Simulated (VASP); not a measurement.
## Optical-spectrum calculation, with input and output: NaFeO₂ (part 2 of 4)

The same run, continued: NaFeO₂ (R-3m, 4 atoms in the cell); Kohn-Sham DFT of a periodic cell, LDA, VASP PAW LDA potentials, recommended, spin-polarised (VASP 6.6.1); cutoff 520 eV, 10×10×10 k-mesh, Gaussian smearing of 0.02 eV, collinear spins. The structure derives from a Materials Project entry.

Geometry of the input (Å; fractional positions):
```
1.5090  0.8712  5.3371
-1.5090  0.8712  5.3371
0.0000  -1.7424  5.3371
Fe 0.5000  0.5000  0.5000
Na 0.0000  0.0000  0.0000
O  0.2349  0.2349  0.2349
O  0.7651  0.7651  0.7651
```

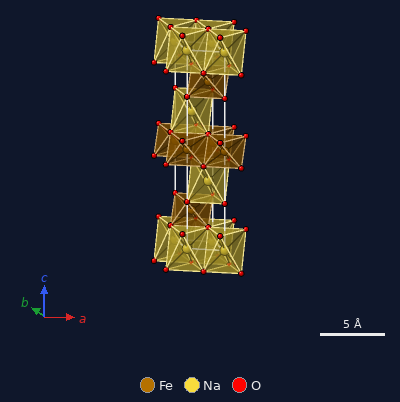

The structure (polyhedral view of the cell 3 times as large as that of the calculation, set on its symmetry axes, seen slightly off an axis; polyhedra are completed across the faces of the cell).

## Parts of OUTCAR, continued
```
 k-point     4 :       0.3000    0.0000    0.0000
  band No.  band energies     occupation
      1     -19.3471      1.00000
      2     -19.2403      1.00000
      3     -19.1943      1.00000
      4     -14.7288      1.00000
      5     -14.0712      1.00000
      6      -2.2707      1.00000
      7      -1.8098      1.00000
      8      -1.4548      1.00000
      9      -1.2597      1.00000
     10       0.1521      1.00000
     11       0.6563      1.00000
     12       1.6438      1.00000
     13       2.0843      1.00000
     14       2.3552      1.00000
     15       3.4888      1.00000
     16       4.1485      0.00000
     17       9.3722      0.00000
     18      12.0459      0.00000
     19      13.4102      0.00000
     20      14.8587      0.00000
     21      15.9149      0.00000
     22      18.8542      0.00000
     23      20.1121      0.00000
     24      20.1555      0.00000
     25      20.5236      0.00000

 k-point     5 :       0.4000   -0.0000    0.0000
  band No.  band energies     occupation
      1     -19.4134      1.00000
      2     -19.2115      1.00000
      3     -19.2073      1.00000
      4     -14.4138      1.00000
      5     -14.0982      1.00000
      6      -2.6797      1.00000
      7      -1.8760      1.00000
      8      -1.2227      1.00000
      9      -1.2169      1.00000
     10       0.1211      1.00000
     11       0.1288      1.00000
     12       1.5417      1.00000
     13       1.9142      1.00000
     14       2.2594      1.00000
     15       3.6767      1.00000
     16       4.2168      0.00000
     17      10.6508      0.00000
     18      11.9636      0.00000
     19      13.3718      0.00000
     20      13.9690      0.00000
     21      15.9344      0.00000
     22      17.5362      0.00000
     23      19.9889      0.00000
     24      20.1156      0.00000
     25      20.5106      0.00000

 [... the levels of 18 k-points are left out ...]

 k-point    24 :       0.4000    0.3000    0.0000
  band No.  band energies     occupation
      1     -19.3804      1.00000
      2     -19.2255      1.00000
      3     -19.2122      1.00000
      4     -14.4775      1.00000
      5     -14.1260      1.00000
      6      -2.5094      1.00000
      7      -1.9765      1.00000
      8      -1.2598      1.00000
      9      -1.0460      1.00000
     10      -0.2405      1.00000
     11       0.4159      1.00000
     12       1.6862      1.00000
     13       2.0332      1.00000
     14       2.2242      1.00000
     15       3.8135      0.00006
     16       4.0458      0.00000
     17       9.7594      0.00000
     18      12.6215      0.00000
     19      13.0238      0.00000
     20      14.7690      0.00000
     21      15.4406      0.00000
     22      18.3301      0.00000
     23      18.8817      0.00000
     24      19.6658      0.00000
     25      21.4265      0.00000

 [... further k-points ...]

 spin component 2

 k-point     1 :       0.0000    0.0000    0.0000
  band No.  band energies     occupation
      1     -19.3100      1.00000
      2     -19.1554      1.00000
      3     -19.1554      1.00000
      4     -15.3458      1.00000
      5     -13.9927      1.00000
      6      -2.6126      1.00000
      7      -0.8834      1.00000
      8      -0.8834      1.00000
      9       1.1452      1.00000
     10       1.3341      1.00000
     11       1.3341      1.00000
     12       3.1303      1.00000
     13       3.1303      1.00000
     14       3.8396      0.00000
     15       5.4413      0.00000
     16       5.4413      0.00000
     17       6.6362      0.00000
     18      10.5494      0.00000
     19      12.5488      0.00000
     20      19.5169      0.00000
     21      19.5169      0.00000
     22      20.2749      0.00000
     23      20.6026      0.00000
     24      20.6524      0.00000
     25      20.6524      0.00000

 k-point     2 :       0.1000   -0.0000    0.0000
  band No.  band energies     occupation
      1     -19.2994      1.00000
      2     -19.1837      1.00000
      3     -19.1604      1.00000
      4     -15.2483      1.00000
      5     -13.9943      1.00000
      6      -2.4672      1.00000
      7      -1.0513      1.00000
      8      -0.8459      1.00000
      9       0.7655      1.00000
     10       1.1376      1.00000
     11       1.2092      1.00000
     12       3.2035      1.00000
     13       3.2984      1.00000
     14       3.8774      0.00000
     15       5.2519      0.00000
     16       5.4030      0.00000
     17       7.1070      0.00000
     18      10.9709      0.00000
     19      12.6592      0.00000
     20      18.4328      0.00000
     21      18.6171      0.00000
     22      19.7403      0.00000
     23      20.5964      0.00000
     24      20.6282      0.00000
     25      21.7913      0.00000

 k-point     3 :       0.2000   -0.0000    0.0000
  band No.  band energies     occupation
      1     -19.2730      1.00000
      2     -19.2539      1.00000
      3     -19.1734      1.00000
      4     -14.9879      1.00000
      5     -13.9960      1.00000
      6      -2.0893      1.00000
      7      -1.3783      1.00000
      8      -0.7546      1.00000
      9      -0.3289      1.00000
     10       0.7561      1.00000
     11       1.1825      1.00000
     12       3.2298      1.00000
     13       3.5858      1.00000
     14       3.9616      0.00000
     15       4.9400      0.00000
     16       5.3369      0.00000
     17       8.2169      0.00000
     18      11.7963      0.00000
     19      13.0213      0.00000
     20      16.6914      0.00000
     21      17.0324      0.00000
     22      20.2634      0.00000
     23      20.3504      0.00000
     24      20.5667      0.00000
     25      21.1333      0.00000

 k-point     4 :       0.3000    0.0000    0.0000
  band No.  band energies     occupation
      1     -19.3413      1.00000
      2     -19.2355      1.00000
      3     -19.1895      1.00000
      4     -14.6488      1.00000
      5     -13.9977      1.00000
      6      -1.9058      1.00000
      7      -1.5396      1.00000
      8      -1.1322      1.00000
      9      -0.6689      1.00000
     10       0.4366      1.00000
     11       0.8291      1.00000
     12       3.1769      1.00000
     13       3.7530      0.67181
     14       4.0234      0.00000
     15       4.8878      0.00000
     16       5.3315      0.00000
     17       9.5132      0.00000
     18      12.2047      0.00000
     19      13.6416      0.00000
     20      15.1170      0.00000
     21      16.1882      0.00000
     22      19.1067      0.00000
     23      20.3178      0.00000
     24      20.4746      0.00000
     25      20.7005      0.00000

 k-point     5 :       0.4000   -0.0000    0.0000
  band No.  band energies     occupation
      1     -19.4073      1.00000
      2     -19.2070      1.00000
      3     -19.2025      1.00000
      4     -14.3370      1.00000
      5     -14.0199      1.00000
      6      -2.3932      1.00000
      7      -1.6700      1.00000
      8      -0.8442      1.00000
      9      -0.6431      1.00000
     10       0.2782      1.00000
     11       0.3231      1.00000
     12       3.1005      1.00000
     13       3.7834      0.04394
     14       4.0030      0.00000
     15       5.0695      0.00000
     16       5.3855      0.00000
     17      10.7851      0.00000
     18      12.1119      0.00000
     19      13.4824      0.00000
     20      14.3690      0.00000
     21      16.2175      0.00000
     22      17.7777      0.00000
     23      20.1259      0.00000
     24      20.4524      0.00000
     25      20.6955      0.00000

 [... the levels of 18 k-points are left out ...]

 k-point    24 :       0.4000    0.3000    0.0000
  band No.  band energies     occupation
      1     -19.3745      1.00000
      2     -19.2208      1.00000
      3     -19.2074      1.00000
      4     -14.3997      1.00000
      5     -14.0492      1.00000
      6      -2.2249      1.00000
      7      -1.7438      1.00000
      8      -0.7308      1.00000
      9      -0.6141      1.00000
     10       0.0467      1.00000
     11       0.5885      1.00000
     12       3.2423      1.00000
     13       3.7609      0.45324
     14       3.9563      0.00000
     15       5.1571      0.00000
     16       5.2443      0.00000
     17       9.8811      0.00000
     18      12.9052      0.00000
     19      13.1981      0.00000
     20      14.9689      0.00000
     21      15.7167      0.00000
     22      18.6187      0.00000
     23      19.1370      0.00000
     24      19.8638      0.00000
     25      21.6386      0.00000

 [... further k-points ...]

 [bands above 25 left out]

------------------------ aborting loop because EDIFF is reached ----------------------------------------

  FORCE on cell =-STRESS in cart. coord.  units (eV):
  Direction    XX          YY          ZZ          XY          YZ          ZX
  --------------------------------------------------------------------------------------
  -------------------------------------------------------------------------------------
  Total       -5.8542309     -5.8542309     -4.6394176      0.0000000      0.0000000      0.0000000
  in kB     -222.7962887   -222.7962887   -176.5637601      0.0000000      0.0000000      0.0000000
  external PRESSURE =    -207.3854458 kB  Pullay stress =       0.0000000 kB

 VOLUME and BASIS-vectors are now :
 -----------------------------------------------------------------------------
  energy-cutoff  :      520.00
  volume of cell :       42.10
      direct lattice vectors                 reciprocal lattice vectors
     1.509002995  0.871223285  5.337054717     0.331344604  0.191301896  0.062456420
    -1.509002995  0.871223285  5.337054717    -0.331344604  0.191301896  0.062456420
     0.000000000 -1.742446570  5.337054717     0.000000000 -0.382603793  0.062456420

 POSITION                                       TOTAL-FORCE (eV/Angst)
 -----------------------------------------------------------------------------------
      0.00000     -0.00000      8.00558         0.000000      0.000000      0.000000
      0.00000      0.00000      0.00000         0.000000      0.000000      0.000000
      0.00000     -0.00000      3.76040         0.000000      0.000000     -1.422661
      0.00000     -0.00000     12.25076         0.000000     -0.000000      1.422661
 -----------------------------------------------------------------------------------
    total drift:                                0.000000     -0.000000      0.000000

  FREE ENERGIE OF THE ION-ELECTRON SYSTEM (eV)
  ---------------------------------------------------
  free  energy   TOTEN  =       -27.3780426982 eV

  energy  without entropy=      -27.3763874363  energy(sigma->0) =      -27.37721507

 electrical conductivity sigma (Mega S m-1) (frequency dependency in vasprun.xml)
  --------------------------------------------------------------------------------------
       0.009       0.000       0.000
       0.000       0.009      -0.000
       0.000      -0.000       0.004

  frequency dependent IMAGINARY DIELECTRIC FUNCTION (independent particle, no local field effects) density-density
     E(ev)      X         Y         Z        XY        YZ        ZX
  --------------------------------------------------------------------------------------------------------------
     0.00000     0.00000     0.00000     0.00000     0.00000     0.00000     0.00000
     0.78636    13.62258    13.62258     1.10447     0.00000    -0.00000    -0.00000
     1.57271     8.88773     8.88773     1.69973     0.00000    -0.00000    -0.00000
     2.35907     3.11095     3.11095     1.42425     0.00000    -0.00000    -0.00000
     3.14542     3.73532     3.73532     1.23158     0.00000    -0.00000     0.00000
     3.93178     8.97202     8.97202     4.42548     0.00000    -0.00000     0.00000
     4.71813     6.56694     6.56694     4.88975     0.00000    -0.00000    -0.00000
     5.50449     3.93981     3.93981     5.15198     0.00000    -0.00000     0.00000
     6.29084     2.04731     2.04731     2.77830     0.00000    -0.00000    -0.00000
     7.07720     1.53281     1.53281     2.76489    -0.00000    -0.00000    -0.00000
     7.86355     0.90559     0.90559     1.42113    -0.00000    -0.00000     0.00000
     8.64991     1.05569     1.05569     1.07967    -0.00000    -0.00000     0.00000
     9.43626     0.96369     0.96369     1.71310     0.00000    -0.00000    -0.00000
    10.22262     1.13064     1.13064     1.64343     0.00000    -0.00000    -0.00000
    11.00897     1.33033     1.33033     2.43406    -0.00000    -0.00000    -0.00000
    11.79533     1.62243     1.62243     2.06525    -0.00000    -0.00000     0.00000
    12.58168     2.12734     2.12734     2.68616    -0.00000    -0.00000     0.00000
    13.36804     2.43463     2.43463     1.41039     0.00000    -0.00000     0.00000
    14.15439     2.01236     2.01236     1.45320    -0.00000    -0.00000    -0.00000
    14.94075     1.77152     1.77152     2.06898    -0.00000    -0.00000     0.00000
    15.72710     2.26220     2.26220     1.70634     0.00000    -0.00000     0.00000
    16.51346     1.86661     1.86661     1.78653    -0.00000    -0.00000     0.00000
    17.29981     1.44785     1.44785     1.34104    -0.00000    -0.00000    -0.00000
    18.08617     1.49992     1.49992     1.23260    -0.00000    -0.00000     0.00000
    18.87252     1.04594     1.04594     1.11113     0.00000    -0.00000     0.00000
    19.65888     1.14802     1.14802     1.06394     0.00000    -0.00000     0.00000
    20.44524     0.92046     0.92046     1.10941     0.00000    -0.00000     0.00000
    21.23159     0.79708     0.79708     1.09502    -0.00000    -0.00000     0.00000
    22.01795     0.80929     0.80929     0.70535     0.00000    -0.00000    -0.00000
    22.80430     0.60059     0.60059     0.58067    -0.00000    -0.00000     0.00000
    23.59066     0.48673     0.48673     0.61242     0.00000    -0.00000     0.00000
    24.37701     0.44938     0.44938     0.76064    -0.00000    -0.00000    -0.00000
    25.16337     0.40190     0.40190     0.67866     0.00000    -0.00000    -0.00000
    25.94972     0.35113     0.35113     0.58080     0.00000    -0.00000    -0.00000
    26.73608     0.36370     0.36370     0.50279    -0.00000    -0.00000     0.00000
    27.52243     0.33062     0.33062     0.41377     0.00000    -0.00000     0.00000
    28.30879     0.35163     0.35163     0.37904     0.00000    -0.00000     0.00000
    29.09514     0.38601     0.38601     0.37947     0.00000    -0.00000     0.00000
    29.88150     0.37681     0.37681     0.37782    -0.00000    -0.00000    -0.00000
    30.66785     0.33958     0.33958     0.33599    -0.00000    -0.00000     0.00000
    31.45421     0.45817     0.45817     0.36348    -0.00000    -0.00000    -0.00000
    32.24056     0.42553     0.42553     0.37159    -0.00000    -0.00000     0.00000
    33.02692     0.40887     0.40887     0.42294    -0.00000    -0.00000    -0.00000
    33.81327     0.45383     0.45383     0.45038    -0.00000    -0.00000     0.00000
    34.59963     0.46658     0.46658     0.46321     0.00000    -0.00000    -0.00000
    35.38598     0.52147     0.52147     0.41784    -0.00000    -0.00000    -0.00000
    36.17234     0.42929     0.42929     0.39135     0.00000    -0.00000     0.00000
    36.95869     0.35167     0.35167     0.33112    -0.00000    -0.00000     0.00000
    37.74505     0.30475     0.30475     0.28289     0.00000    -0.00000     0.00000
    38.53140     0.33432     0.33432     0.27114     0.00000    -0.00000     0.00000
    39.31776     0.30291     0.30291     0.25062    -0.00000    -0.00000     0.00000
    40.10412     0.31220     0.31220     0.26933    -0.00000    -0.00000     0.00000
    40.89047     0.30165     0.30165     0.33199     0.00000    -0.00000     0.00000
    41.67683     0.23930     0.23930     0.33067     0.00000    -0.00000     0.00000
    42.46318     0.15564     0.15564     0.26768    -0.00000    -0.00000    -0.00000
    43.24954     0.19400     0.19400     0.31764     0.00000    -0.00000     0.00000
    44.03589     0.15578     0.15578     0.22740     0.00000    -0.00000    -0.00000
    44.82225     0.13188     0.13188     0.16221    -0.00000    -0.00000    -0.00000
    45.60860     0.10442     0.10442     0.12535    -0.00000    -0.00000    -0.00000
    46.39496     0.08268     0.08268     0.08100     0.00000    -0.00000     0.00000
    47.18131     0.08905     0.08905     0.07559    -0.00000    -0.00000     0.00000
    47.96767     0.10040     0.10040     0.07912     0.00000    -0.00000    -0.00000
    48.75402     0.07576     0.07576     0.06929     0.00000    -0.00000    -0.00000
    49.54038     0.08708     0.08708     0.06288    -0.00000    -0.00000    -0.00000
    50.32673     0.11839     0.11839     0.06214     0.00000    -0.00000     0.00000
```

Time and hardware: the VASP run behind this (4 atoms in its input) took 15 min (wall time) on one MPI rank of Intel Xeon 6975P-C (Granite Rapids). The command was `mpirun -np 1 vasp_std > vasp.out`. The host was shared with other jobs, which can slow a run.
